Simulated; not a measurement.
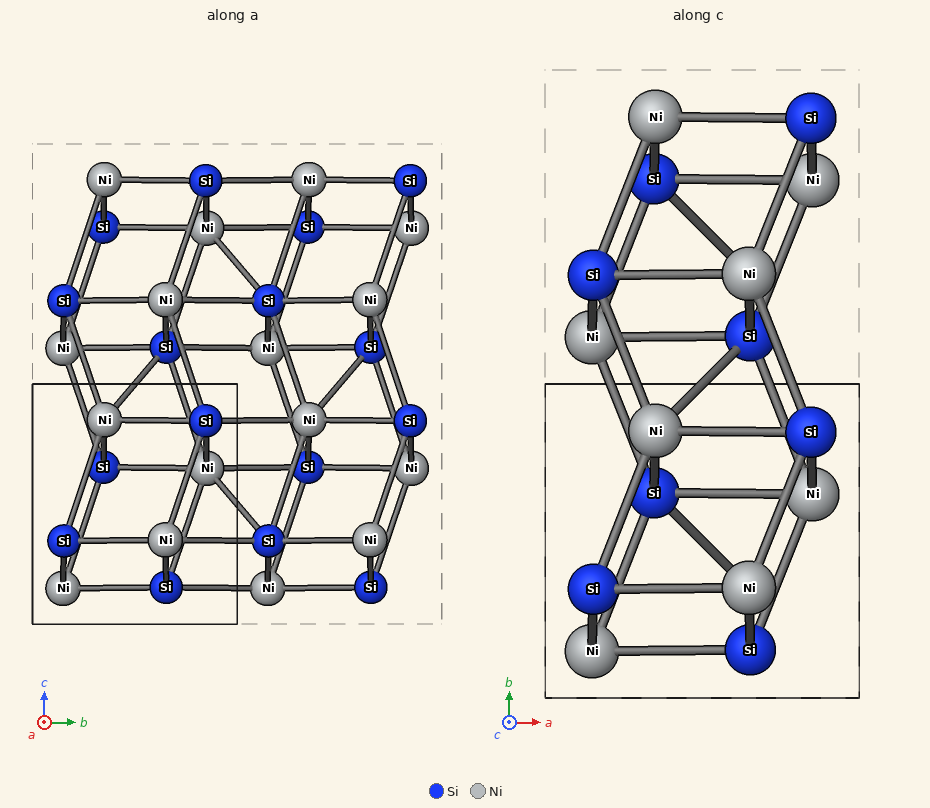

View along the a axis and along the c axis, drawn as a ball-and-stick model. One conventional unit cell is drawn solid; the view covers 1×2×2 cells.

SiNi, space group P2_12_12_1 (No. 19), a = 4.11 Å, b = 4.11 Å, c = 4.83 Å, α = 90.00°, β = 90.00°, γ = 90.00°.

All computed values are from DFT PBEsol, scalar-relativistic, plane waves, PAW. Settings: a plane-wave cutoff of 420 eV, a 10×10×10 k-point grid, Gaussian smearing of 0.15 eV, no spin polarisation (a spin-restricted run, not always the ground state).

### Metal or not?

No gap: in this calculation bands cross the Fermi level.

### Would the cell expand or shrink if it could?

The computed pressure is 28.0 GPa (compressed: it would expand). The stress isn't hydrostatic: its largest component is 37.5 GPa in size.

Origin of the cell: a structure as deposited in the Crystallography Open Database. The cell was then strained or its atoms displaced on purpose. It was the input of a calculation with the program.

At this level of theory the run's own cell isn't at rest (compressed, at 28 GPa and force components up to 0.6 eV/Å), so its distances can differ from those at equilibrium, the more so the softer the solid.

Time and hardware: the PBEsol single point behind this (8 atoms in its input) took 46 s of wall time on 2 threads of virtual AMD Turin (Zen 5), with a peak memory of 0.88 GiB. Launch command: `dft run input.yaml --threads 2 --pin off --max-ram 5120MiB --backend cpu --events-out ev --progress --plain --runs-dir out`. The host was shared, so the time is rough. The program was a development build.
